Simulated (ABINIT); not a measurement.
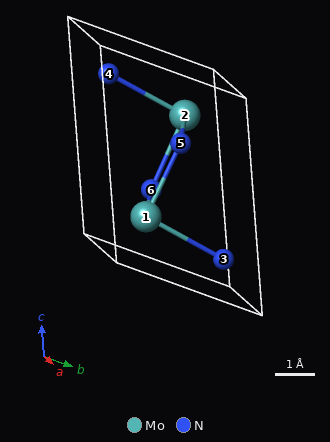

Figure 1. The structure as given in the input (ball-and-stick view of the reduced cell, seen slightly off an axis; atoms are numbered from 1 in the order of the input). An atom can appear more than once, as a periodic image. Near neighbours in the periodic cell (some may lie outside the picture): Mo has 6 N at 1.85 to 2.39 Å; N has 3 Mo at 1.85 to 2.39 Å.

# Single-point calculation, with input and output: MoN$_{2}$

- system: MoN$_{2}$ (P1, 6 atoms in the cell)
- method: Kohn-Sham DFT of a periodic cell, PBE, JTH PAW PBE v2.0, no spin polarisation (ABINIT 10.8.3)

The structure derives from a Materials Project entry.

What the program printed
```
.Version 10.8.3 of ABINIT
 Symmetries : space group P1 (#  1); Bravais aP (primitive triclinic)
================================================================================
 Values of the parameters that define the memory need of the present run
     intxc =       0    ionmov =       0      iscf =      17    lmnmax =      18
     lnmax =       6     mgfft =      50  mpssoang =       3    mqgrid =    3001
     natom =       6  nloc_mem =       2    nspden =       1   nspinor =       1
    nsppol =       1      nsym =       1    n1xccc =       1    ntypat =       2
    occopt =       3   xclevel =       2
       mpw =        3342          nfft =      100000          nkpt =         226
Pmy_natom=         2
 PAW method is used; the additional fine FFT grid is defined by:
   mgfftf=        72    nfftf =    259200
================================================================================
================================================================================

--------------------------------------------------------------------------------
------------- Echo of variables that govern the present computation ------------
--------------------------------------------------------------------------------
 -outvars: echo values of preprocessed input variables --------
            acell      1.0735450320E+01  1.0735450320E+01  7.9089854185E+00 Bohr
              amu      9.59400000E+01  1.40067400E+01
          chkprim           0
      chksymtnons           0
             ecut      2.60000000E+01 Hartree
           enunit           2
                       outvar_i_n : Printing only first  50 k-points.
              ixc          11
                       outvar_i_n : Printing only first  50 k-points.
         kptrlatt        8    0    0      0    8    0      0    0    7
          kptrlen      5.53628979E+01
            natom           6
            nband          29
            ngfft          50      50      40
          ngfftdg          72      72      50
             nkpt         226
            nstep         100
             nsym           1
           ntypat           2
                       prtocc : prtvol=0, do not print more k-points.
           occopt           3
        pawecutdg      4.80000000E+01 Hartree
         pawxcdev           0
           prtden           0
        prtebands           0
           prteig           0
            prtwf           0
            rprim      9.4433178610E-01 -3.2899464700E-01  0.0000000000E+00
                       9.4433178610E-01  3.2899464700E-01  0.0000000000E+00
                      -3.7889257880E-01  0.0000000000E+00  9.2544065920E-01
          spgroup           1
           tolsym      1.00000000E-06
           tolvrs      1.00000000E-09
           tsmear      1.83746611E-03 Hartree
            typat      1  1  2  2  2  2
           useylm           1
                       outvars : Printing only first  50 k-points.
           xangst      6.1412104490E+00  4.2650671284E-03  1.2130064687E+00
                       3.0094552164E+00  2.8874242799E-02  2.6728251795E+00
                       4.9213297607E+00  3.6062432183E-02  3.2703057828E+00
                       4.2029246810E+00  8.6030254128E-03  6.5300299696E-01
                       8.0409980731E+00  1.4142753269E-02  2.1342947564E+00
                       1.0881805591E+00  2.9369528859E-02  1.7845211056E+00
            xcart      1.1605205830E+01  8.0598087813E-03  2.2922500147E+00
                       5.6870461472E+00  5.4564410983E-02  5.0509075718E+00
                       9.2999654231E+00  6.8148120261E-02  6.1799822775E+00
                       7.9423765749E+00  1.6257361884E-02  1.2339968236E+00
                       1.5195284137E+01  2.6725930345E-02  4.0332325615E+00
                       2.0563632323E+00  5.5500365990E-02  3.3722561555E+00
             xred      6.1751700000E-01  6.1979900000E-01  3.1317900000E-01
                       3.7475300000E-01  3.9020200000E-01  6.9008100000E-01
                       5.7381900000E-01  5.9311400000E-01  8.4434100000E-01
                       4.1433600000E-01  4.1893900000E-01  1.6859500000E-01
                       8.2709300000E-01  8.3466000000E-01  5.5104100000E-01
                       1.6165800000E-01  1.7737200000E-01  4.6073500000E-01
            znucl       42.00000    7.00000

================================================================================

 chkinp: Checking input parameters for consistency.

================================================================================
== DATASET  1 ==================================================================

--- !DatasetInfo
iteration_state: {dtset: 1, }
dimensions: {natom: 6, nkpt: 226, mband: 29, nsppol: 1, nspinor: 1, nspden: 1, mpw: 3342, }
cutoff_energies: {ecut:  26.0, pawecutdg:  48.0, }
electrons: {nelect:   4.80000000E+01, charge:   0.00000000E+00, occopt:   3.00000000E+00, tsmear:   1.83746611E-03, }
meta: {optdriver: 0, ionmov: 0, optcell: 0, iscf: 17, paral_kgb: 0, }
...

 Exchange-correlation functional for the present dataset will be:
  GGA: Perdew-Burke-Ernzerhof functional - ixc=11
  J.P.Perdew, K.Burke, M.Ernzerhof, PRL 77, 3865 (1996)

 Real(R)+Recip(G) space primitive vectors, cartesian coordinates (Bohr,Bohr^-1):
 R(1)= 10.1378270 -3.5319057  0.0000000  G(1)=  0.0493202 -0.1415666  0.0201926
 R(2)= 10.1378270  3.5319057  0.0000000  G(2)=  0.0493202  0.1415666  0.0201926
 R(3)= -2.9966559  0.0000000  7.3192967  G(3)=  0.0000000  0.0000000  0.1366251
 Unit cell volume ucvol=  5.2414726E+02 bohr^3
 Angles (23,13,12)=  1.10965167E+02  1.10965167E+02  3.84155320E+01 degrees

 Coarse grid specifications (used for wave-functions):

 getcut: wavevector=  0.0000  0.0000  0.0000  ngfft=  50  50  40
         ecut(hartree)=     26.000   => boxcut(ratio)=   2.03021

 Fine grid specifications (used for densities):

 getcut: wavevector=  0.0000  0.0000  0.0000  ngfft=  72  72  50
         ecut(hartree)=     48.000   => boxcut(ratio)=   2.02707

--- Pseudopotential description ------------------------------------------------
- pspini: atom type   1  psp file is ./Mo.GGA_PBE-JTH.xml
 Pseudopotential format is: paw10
 basis_size (lnmax)=  6 (lmn_size= 18), orbitals=   0   0   1   1   2   2
 Spheres core radius: rc_sph= 2.20740211
 Shapefunction is SIN type: shapef(r)=[sin(pi*r/rshp)/(pi*r/rshp)]**2
 Radius for shape functions =  1.91008465
 Compensation charge density is not taken into account in XC energy/potential

- pspini: atom type   2  psp file is ./N.GGA_PBE-JTH.xml
 Pseudopotential format is: paw10
 basis_size (lnmax)=  4 (lmn_size=  8), orbitals=   0   0   1   1
 Spheres core radius: rc_sph= 1.20497474
 Shapefunction is SIN type: shapef(r)=[sin(pi*r/rshp)/(pi*r/rshp)]**2
 Radius for shape functions =  1.00243812
 Compensation charge density is not taken into account in XC energy/potential

   3.25379722E+03                                ecore*ucvol(ha*bohr**3)
--------------------------------------------------------------------------------

================================================================================

--- !BeginCycle
iteration_state: {dtset: 1, }
solver: {iscf: 17, nstep: 100, nline: 4, wfoptalg: 10, }
tolerances: {tolvrs: 1.00E-09, }
...

     iter   Etot(hartree)      deltaE(h)  residm     nres2
 ETOT  1  -176.86179148657    -1.769E+02 1.227E+00 2.342E+02
 ETOT  2  -177.95514546653    -1.093E+00 5.635E-02 2.577E+02
 ETOT  3  -177.81763654113     1.375E-01 4.096E-02 4.048E+01
 ETOT  4  -177.78428418598     3.335E-02 1.252E-02 1.442E+00
 ETOT  5  -177.78663112813    -2.347E-03 5.356E-03 7.191E-01
 ETOT  6  -177.78634941088     2.817E-04 3.089E-03 4.362E-02
 ETOT  7  -177.78633745940     1.195E-05 2.827E-03 7.333E-03
 ETOT  8  -177.78634050019    -3.041E-06 1.456E-03 2.698E-03
 ETOT  9  -177.78634635535    -5.855E-06 1.955E-03 2.630E-03
 ETOT 10  -177.78634642418    -6.883E-08 8.490E-04 1.944E-04
 ETOT 11  -177.78634677604    -3.519E-07 8.310E-04 2.458E-05
 ETOT 12  -177.78634697193    -1.959E-07 8.343E-04 9.335E-06
 ETOT 13  -177.78634701047    -3.854E-08 4.845E-04 1.671E-06
 ETOT 14  -177.78634701490    -4.430E-09 6.554E-04 2.564E-07
 ETOT 15  -177.78634701565    -7.474E-10 4.916E-04 6.898E-08
 ETOT 16  -177.78634701573    -8.302E-11 4.330E-04 1.567E-08
 ETOT 17  -177.78634701578    -5.019E-11 4.249E-04 2.703E-09
 ETOT 18  -177.78634701579    -3.439E-12 2.804E-04 3.130E-10

 At SCF step   18       nres2   =  3.13E-10 < tolvrs=  1.00E-09 =>converged.

 Cartesian components of stress tensor (hartree/bohr^3)
  sigma(1 1)=  8.72932549E-05  sigma(3 2)= -1.78848855E-05
  sigma(2 2)=  1.35409914E-04  sigma(3 1)= -3.89418210E-05
  sigma(3 3)=  3.09192890E-04  sigma(2 1)= -1.11967377E-05

--- !ResultsGS
iteration_state: {dtset: 1, }
comment   : Summary of ground state results
lattice_vectors:
- [ 10.1378270,  -3.5319057,   0.0000000, ]
- [ 10.1378270,   3.5319057,   0.0000000, ]
- [ -2.9966559,   0.0000000,   7.3192967, ]
lattice_lengths: [  10.73545,   10.73545,    7.90899, ]
lattice_angles: [110.965, 110.965,  38.416, ] # degrees, (23, 13, 12)
lattice_volume:   5.2414726E+02
convergence: {deltae: -3.439E-12, res2:  3.130E-10, residm:  2.804E-04, diffor: null, }
etotal    :  -1.77786347E+02
entropy   :   0.00000000E+00
fermie    :   2.32405470E-01
cartesian_stress_tensor: # hartree/bohr^3
- [  8.72932549E-05,  -1.11967377E-05,  -3.89418210E-05, ]
- [ -1.11967377E-05,   1.35409914E-04,  -1.78848855E-05, ]
- [ -3.89418210E-05,  -1.78848855E-05,   3.09192890E-04, ]
pressure_GPa:  -5.2163E+00
xred      :
- [  6.1752E-01,   6.1980E-01,   3.1318E-01, Mo]
- [  3.7475E-01,   3.9020E-01,   6.9008E-01, Mo]
- [  5.7382E-01,   5.9311E-01,   8.4434E-01,  N]
- [  4.1434E-01,   4.1894E-01,   1.6859E-01,  N]
- [  8.2709E-01,   8.3466E-01,   5.5104E-01,  N]
- [  1.6166E-01,   1.7737E-01,   4.6073E-01,  N]
cartesian_forces: # hartree/bohr
- [ -6.16848048E-03,  -2.06099650E-05,  -1.12241175E-02, ]
- [ -4.03725652E-03,   5.91222272E-04,   1.66057031E-02, ]
- [ -3.13813400E-03,  -1.27487668E-03,   1.33245914E-02, ]
- [  1.13481888E-02,   8.03694306E-04,  -1.92140421E-02, ]
- [  4.83389101E-03,   2.67992694E-03,   1.02426228E-02, ]
- [ -2.83820879E-03,  -2.77935687E-03,  -9.73475763E-03, ]
force_length_stats: {min:   1.05140744E-02, max:   2.23295035E-02, mean:   1.46896353E-02, }
...

 Integrated electronic density in atomic spheres:
 ------------------------------------------------
 Atom  Sphere_radius  Integrated_density
    1        2.20740         11.26212058
    2        2.20740         11.23093895
    3        1.20497          2.54786213
    4        1.20497          2.53679554
    5        1.20497          2.55976379
    6        1.20497          2.55661396

================================================================================

 ----iterations are completed or convergence reached----

 Mean square residual over all n,k,spin=   38.688E-08; max=  28.035E-05
 reduced coordinates (array xred) for    6 atoms
       0.617517000000      0.619799000000      0.313179000000
       0.374753000000      0.390202000000      0.690081000000
       0.573819000000      0.593114000000      0.844341000000
       0.414336000000      0.418939000000      0.168595000000
       0.827093000000      0.834660000000      0.551041000000
       0.161658000000      0.177372000000      0.460735000000
 rms dE/dt=  8.0968E-02; max dE/dt=  1.7470E-01; dE/dt below (all hartree)
    1       0.062377563214      0.062446712440      0.063725247661
    2       0.042932517249      0.038679798962     -0.133582920638
    3       0.027226483164      0.036155535893     -0.106873129936
    4      -0.112292034008     -0.118045614672      0.174697306109
    5      -0.039624533647     -0.058631467717     -0.060425871731
    6       0.018872211105      0.038428628098      0.062803859226

 cartesian coordinates (angstrom) at end:
    1      6.14121044896905     0.00426506712840     1.21300646866383
    2      3.00945521642500     0.02887424279870     2.67282517953632
    3      4.92132976073532     0.03606243218337     3.27030578282096
    4      4.20292468100560     0.00860302541281     0.65300299695822
    5      8.04099807306595     0.01414275326932     2.13429475635016
    6      1.08818055911997     0.02936952885875     1.78452110562914

 cartesian forces (hartree/bohr) at end:
    1     -0.00616848048110    -0.00002060996497    -0.01122411748766
    2     -0.00403725652417     0.00059122227155     0.01660570305764
    3     -0.00313813400032    -0.00127487668156     0.01332459136673
    4      0.01134818878077     0.00080369430649    -0.01921404207378
    5      0.00483389101098     0.00267992693750     0.01024262276237
    6     -0.00283820878615    -0.00277935686901    -0.00973475762531
 frms,max,avg= 8.7878072E-03 1.9214042E-02   1.212E-05  1.082E-05 -2.883E-06 h/b

 cartesian forces (eV/Angstrom) at end:
    1     -0.31719601974076    -0.00105980700993    -0.57716732720390
    2     -0.20760407754567     0.03040187156165     0.85389958370102
    3     -0.16136933842389    -0.06555679478756     0.68517803681927
    4      0.58354732961437     0.04132762288655    -0.98802576868077
    5      0.24856866990847     0.13780738390535     0.52669683917833
    6     -0.14594656381252    -0.14292027655606    -0.50058136381395
 frms,max,avg= 4.5188721E-01 9.8802577E-01   6.231E-04  5.564E-04 -1.483E-04 e/A
 length scales= 10.735450320432 10.735450320432  7.908985418509 bohr
              =  5.680955654500  5.680955654500  4.185254842000 angstroms
 Fermi (or HOMO) energy (hartree) =   0.23241   Average Vxc (hartree)=  -0.39006
 Eigenvalues (hartree) for nkpt= 226  k points:
 kpt#   1, nband= 29, wtk=  0.00223, kpt=  0.0000  0.0000  0.0000 (reduced coord)
  -2.04619   -2.04342   -1.10715   -1.09181   -1.09089   -1.09054   -1.08834   -1.08688
  -0.32033   -0.27678   -0.26033   -0.24590    0.01911    0.04318    0.06800    0.08724
   0.10615    0.11073    0.13508    0.16491    0.16737    0.18112    0.20660    0.20878
   0.24080    0.28611    0.30259    0.32179    0.37603
      occupation numbers for kpt#   1
   2.00000    2.00000    2.00000    2.00000    2.00000    2.00000    2.00000    2.00000
   2.00000    2.00000    2.00000    2.00000    2.00000    2.00000    2.00000    2.00000
   2.00000    2.00000    2.00000    2.00000    2.00000    2.00000    2.00000    1.99999
   0.02057    0.00000    0.00000    0.00000    0.00000
 prteigrs : prtvol=0 or 1, do not print more k-points.

 Fermi (or HOMO) energy (eV) =   6.32408   Average Vxc (eV)= -10.61413
 Eigenvalues (   eV  ) for nkpt= 226  k points:
 kpt#   1, nband= 29, wtk=  0.00223, kpt=  0.0000  0.0000  0.0000 (reduced coord)
 -55.67956  -55.60440  -30.12711  -29.70972  -29.68467  -29.67519  -29.61525  -29.57547
  -8.71659   -7.53160   -7.08383   -6.69124    0.52004    1.17500    1.85036    2.37399
   2.88845    3.01302    3.67569    4.48743    4.55442    4.92865    5.62176    5.68122
   6.55242    7.78534    8.23383    8.75624   10.23234
 prteigrs : prtvol=0 or 1, do not print more k-points.

--- !EnergyTerms
iteration_state     : {dtset: 1, }
comment             : Components of total free energy in Hartree
kinetic             :  4.21522553732033E+01
hartree             :  4.62346834778431E+01
xc                  : -1.83132416783831E+01
Ewald energy        : -1.26398646974043E+02
psp_core            :  6.20779209524883E+00
local_psp           : -1.49520110534076E+02
PAW spherical_terms :  2.18512883564531E+01
internal            : -1.77785979883754E+02
'-kT*entropy'       : -3.67824143218563E-04
total_energy        : -1.77786347707897E+02
total_energy_eV     : -4.83781297674187E+03
...

--- !EnergyTermsDC
iteration_state     : {dtset: 1, }
comment             : '"Double-counting" decomposition of free energy'
band_energy         : -2.07086726800492E+01
Ewald energy        : -1.26398646974043E+02
psp_core            :  6.20779209524883E+00
xc_dc               : -4.20229908342696E+01
PAW spherical_terms :  5.13653920146894E+00
internal            : -1.77785979191644E+02
'-kT*entropy'       : -3.67824143218563E-04
total_energy_dc     : -1.77786347015787E+02
total_energy_dc_eV  : -4.83781295790859E+03
...

--- !EnergyTermsWithPAWCore
iteration_state     : {dtset: 1, }
comment             : 'Components of total free energy, including PAW core contributions'
Total energy        : -8.31706043490209E+03
Total energy DC     : -8.31706043420997E+03
Total energy (eV)   : -2.26318743925287E+05
Total energy DC (eV): -2.26318743906454E+05
...

 Cartesian components of stress tensor (hartree/bohr^3)
  sigma(1 1)=  8.72932549E-05  sigma(3 2)= -1.78848855E-05
  sigma(2 2)=  1.35409914E-04  sigma(3 1)= -3.89418210E-05
  sigma(3 3)=  3.09192890E-04  sigma(2 1)= -1.11967377E-05

-Cartesian components of stress tensor (GPa)         [Pressure= -5.2163E+00 GPa]
- sigma(1 1)=  2.56825623E+00  sigma(3 2)= -5.26191499E-01
- sigma(2 2)=  3.98389722E+00  sigma(3 1)= -1.14570793E+00
- sigma(3 3)=  9.09676890E+00  sigma(2 1)= -3.29419396E-01

== END DATASET(S) ==============================================================
================================================================================

 -outvars: echo values of variables after computation  --------
            acell      1.0735450320E+01  1.0735450320E+01  7.9089854185E+00 Bohr
           etotal     -1.7778634702E+02
            fcart     -6.1684804811E-03 -2.0609964967E-05 -1.1224117488E-02
                      -4.0372565242E-03  5.9122227155E-04  1.6605703058E-02
                      -3.1381340003E-03 -1.2748766816E-03  1.3324591367E-02
                       1.1348188781E-02  8.0369430649E-04 -1.9214042074E-02
                       4.8338910110E-03  2.6799269375E-03  1.0242622762E-02
                      -2.8382087862E-03 -2.7793568690E-03 -9.7347576253E-03
            rprim      9.4433178610E-01 -3.2899464700E-01  0.0000000000E+00
                       9.4433178610E-01  3.2899464700E-01  0.0000000000E+00
                      -3.7889257880E-01  0.0000000000E+00  9.2544065920E-01
           strten      8.7293254940E-05  1.3540991429E-04  3.0919289041E-04
                      -1.7884885543E-05 -3.8941820981E-05 -1.1196737678E-05
           xangst      6.1412104490E+00  4.2650671284E-03  1.2130064687E+00
                       3.0094552164E+00  2.8874242799E-02  2.6728251795E+00
                       4.9213297607E+00  3.6062432183E-02  3.2703057828E+00
                       4.2029246810E+00  8.6030254128E-03  6.5300299696E-01
                       8.0409980731E+00  1.4142753269E-02  2.1342947564E+00
                       1.0881805591E+00  2.9369528859E-02  1.7845211056E+00
             xred      6.1751700000E-01  6.1979900000E-01  3.1317900000E-01
                       3.7475300000E-01  3.9020200000E-01  6.9008100000E-01
                       5.7381900000E-01  5.9311400000E-01  8.4434100000E-01
                       4.1433600000E-01  4.1893900000E-01  1.6859500000E-01
                       8.2709300000E-01  8.3466000000E-01  5.5104100000E-01
                       1.6165800000E-01  1.7737200000E-01  4.6073500000E-01
 Calculation completed.
```

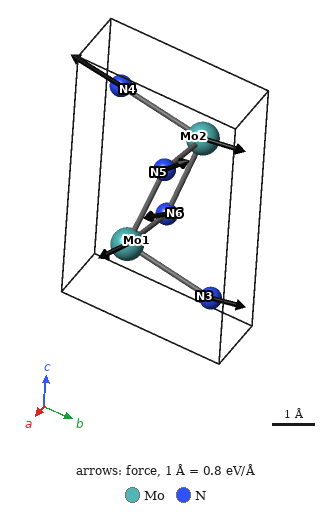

Figure 2. Forces on the atoms as black arrows (ball-and-stick view of the reduced cell, seen slightly off an axis; atoms are numbered from 1 in the order of the input). The largest act on N4 (1.15 eV/Å); Mo2 (0.88 eV/Å); N3 (0.71 eV/Å); Mo1 (0.66 eV/Å), among others. The geometry is not a stationary point of this energy.

This output came from the following input.

The input
```
# Pseudopotentials
pp_dirpath "./"
pseudos "Mo.GGA_PBE-JTH.xml, N.GGA_PBE-JTH.xml"

# Structure
acell 5.6809556545 5.6809556545 4.185254842 Angstrom
rprim
     0.9443317861    -0.3289946470     0.0000000000
     0.9443317861     0.3289946470     0.0000000000
    -0.3788925788     0.0000000000     0.9254406592
ntypat 2
znucl 42 7
natom 6
typat 1 1 2 2 2 2
xred
     0.6175170000     0.6197990000     0.3131790000
     0.3747530000     0.3902020000     0.6900810000
     0.5738190000     0.5931140000     0.8443410000
     0.4143360000     0.4189390000     0.1685950000
     0.8270930000     0.8346600000     0.5510410000
     0.1616580000     0.1773720000     0.4607350000
chkprim 0
chksymtnons 0
tolsym 1.0e-6

# Plane-wave basis
ecut 26.0
pawecutdg 48.0
pawxcdev 0

# k points
kptopt 1
ngkpt 8 8 7
nshiftk 1
shiftk 0.0 0.0 0.0

# Exchange and correlation
ixc 11

# Bands and occupations
nband 29
occopt 3
tsmear 0.05 eV

# SCF cycle
nstep 100
tolvrs 1.0e-9

# Output
iomode 3
prtwf 0
prtden 0
prteig 0
prtebands 0
enunit 2
```

Launch command:
```bash
mpirun --bind-to none -np 4 abinit run.abi > log 2>&1
```

Results in brief

| quantity | value |
| --- | --- |
| outcome | converged |
| space group (tolerance 0.01 Å) | P1 (1) |
| electrons treated | 48 |
| free energy | −4837.8130 eV |
| Fermi energy | 6.324 eV |
| gap on the k-point mesh | none (metallic) |
| pressure | −5.22 GPa |
| largest force (length of the vector) | 1.148 eV/Å |
| hardware | 4 threads of Arm Neoverse N1, 24 GiB of memory available, shared host |
| wall time | 11 min (CPU time 45 min) |
| peak memory | 1.2 GiB |
